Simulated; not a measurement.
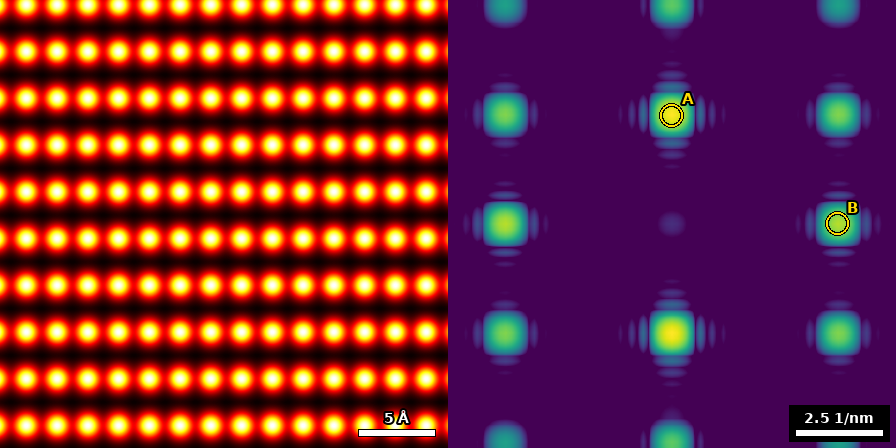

Dark-field STEM-like image of a crystal. Simulation: incoherent imaging, intensity Z^1.6 per atom, probe width 1.11 Å, thin sample. The probe carries 25 % of its weight in a tail 2.5 times as wide. The display is stretched by a gamma of 0.65; percentages refer to the linear signal.

The right panel is the modulus of the image's Fourier transform on a logarithmic scale.

Question: Which lattice spacings do the marked spots stand for, and what angle do A and B enclose?

Answer: A: 3.1 Å, B: 2.1 Å; A and B enclose about 90°.

The crystal is Ca (I4/mmm, No. 139) along [110]; the spots are (1 -1 0) and (002). Atomic positions: coordinates from a relaxation with DFT PBEsol, scalar-relativistic, plane waves, PAW.

Cost: the PBEsol cell relaxation behind this (4 atoms in its input) needed 58 s on one thread (processor not recorded). The program was a development build.
